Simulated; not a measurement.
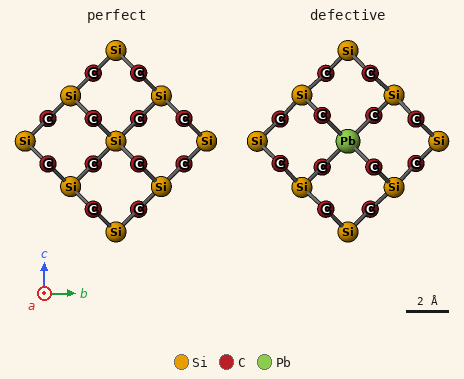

Left: perfect SiC. Right: the same region with one point defect, after relaxing the atoms in a supercell of 32 sites. The picture is a ball-and-stick view of the atoms within 4.6 Å of one point, in a slice 3.4 Å thick across the line of sight, seen along the a axis.

Method: DFT PBE, scalar-relativistic, plane waves, PAW. (plane-wave cutoff 420 eV; k-point mesh 2 × 2 × 2; occupations gaussian; smearing width 0.01 eV; mesh shifted by (0.5, 0.5, 0.5); collinear spin) The cell is small and the k-mesh coarse, so the numbers are rough. A uniform background neutralises the charged cell. The axes drawn are those of the host's conventional cell.

> Which defect is it?

A silicon atom is replaced by lead.

The charge state of the cell is −1.

> What does the relaxation do around it?

In the host the Si atom has 4 C at 1.90 Å; the Pb atom ends with 4 C at 2.16 Å. Of the host's atoms, a carbon atom moves furthest from its site, by 0.26 Å.

Wall time of the runs with 32 atoms in the input, where recorded: PBE single point, 2.5 s; PBE relaxation, 65 s. They ran on 4 threads of Arm Neoverse V1. This isn't a like-for-like benchmark. The machines were shared with other jobs. The program was a development build.
